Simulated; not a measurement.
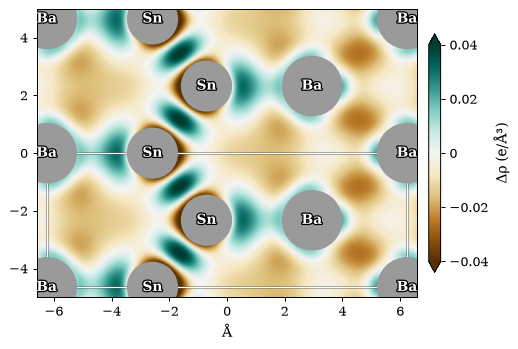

Figure 1: BaSn. Deformation density (self-consistent density less superposed neutral spherical atoms): a map on the (100) plane of the conventional cell, with grey discs over the atomic cores. Cores are masked to 1.0 Å (Ba) and 0.9 Å (Sn).

Space group Cmcm.

Theory: DFT PBE, scalar-relativistic, plane waves, PAW.

In a PAW calculation such maps are meaningful between the atoms, not at the nuclei.

Input

```
crystal:
  lattice:
    - [2.655, -6.2425, 0.0]
    - [2.655, 6.2425, 0.0]
    - [0.0, 0.0, 4.65]
  atoms:
    - { symbol: Ba, position: [0.868, 0.132, 0.25] }
    - { symbol: Ba, position: [0.132, 0.868, 0.75] }
    - { symbol: Sn, position: [0.575, 0.425, 0.25] }
    - { symbol: Sn, position: [0.425, 0.575, 0.75] }
basis:
  ecutwfc: 420
  fft_grid_basis: typed
kpoints:
  mp_grid: { grid: [8, 8, 8] }
hamiltonian:
  xc: pbe
scf:
  occupations: { method: gaussian, width: 0.05 }
output:
  forces: true
  stress: true
  eigenvalues: true
  bader: true
  write_density: true
  volumetric_format: npy
  elf: true
```

Command:

```sh
dft run input.yaml --threads 1 --pin off --max-ram 2560MiB --backend cpu --events-out ev --progress --plain --runs-dir out
```

The picture shows the conventional cell (a = 5.31 Å, b = 12.48 Å, c = 4.65 Å, α = 90.00°, β = 90.00°, γ = 90.00°).

Read the map: where is density gained and where lost?

Answer. Sn–Sn (2.99 Å): Δρ is +0.04 e/Å³ at the midpoint. Over the whole cell, outside the masked cores, the largest gain, 0.04 e/Å³, lies 1.5 Å from a tin nucleus, and the largest loss lies at the edge of the masked core of Sn. The rearranged charge, half the integral of |Δρ|, is about 0.24 e an atom. Bader charges: Ba +1.09 and Sn −1.09 e. Among metals such charges hang on how the charge between the atoms is shared out.

The run behind this (4 atoms in its input) needed 45 s of wall time on one thread of Intel Xeon Platinum 8559C (Emerald Rapids). The host was shared, so the time is rough. The program was a development build.
